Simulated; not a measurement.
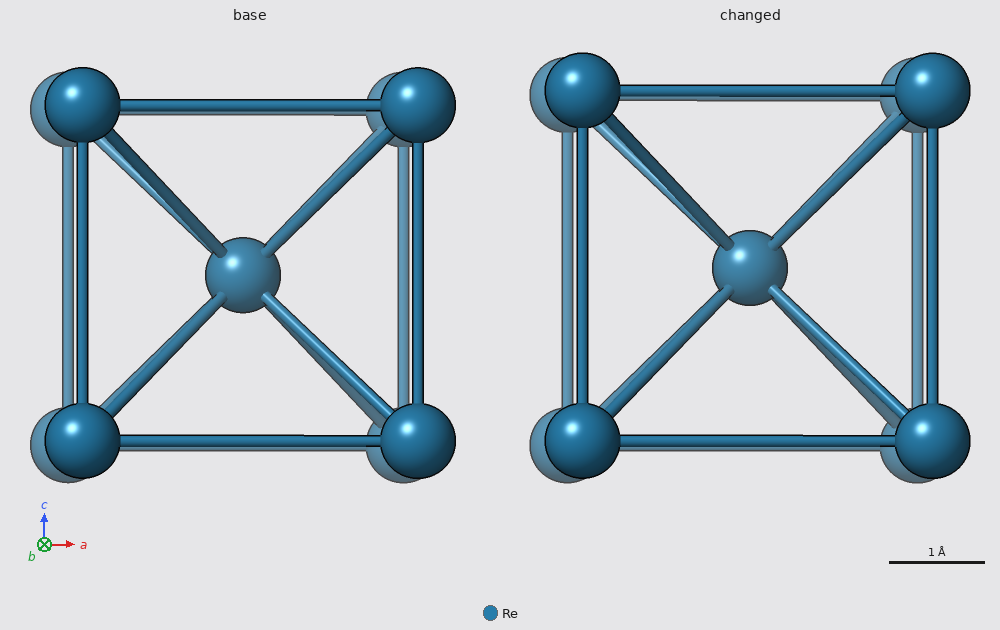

Left: a symmetric starting cell of Re (made from another compound by putting Re in place of Au). Right: the same structure after one change, at the same scale. The picture is a ball-and-stick view of the conventional cell (2 times the calculation's cell), seen from a free direction. Lengths and directions refer to the drawn axes.

Theory: DFT PBEsol, scalar-relativistic, plane waves, PAW. Set-up: plane-wave cutoff 420 eV; k-point mesh 16 × 16 × 16; occupations gaussian; smearing width 0.1 eV; no spin polarisation.

> Which change leads from the left to the right?

All lengths are scaled by +4.4 % (volume +13.6 %), the atoms keeping their fractional coordinates. No relaxation follows. The starting cell wasn't computed here and needn't be at equilibrium, so the pressure needn't be due to the change alone.

> And its effect?

The pressure is −57.3 GPa (not all of it need come from the change, since the unchanged cell can be under pressure at this level too). All forces vanish by symmetry. Among the bonded contacts that change: Re–Re 3.534 → 3.688 Å, Re–Re 3.060 → 3.194 Å. The space group stays Im-3m (No. 229).

Cost: the PBEsol single point behind this took 5.3 s of wall time on one thread (processor not recorded). Command: `dft run input.yaml --threads 1 --pin off --max-ram 1331MiB --backend cpu --events-out ev --progress --plain --runs-dir out`. The program was a development build.
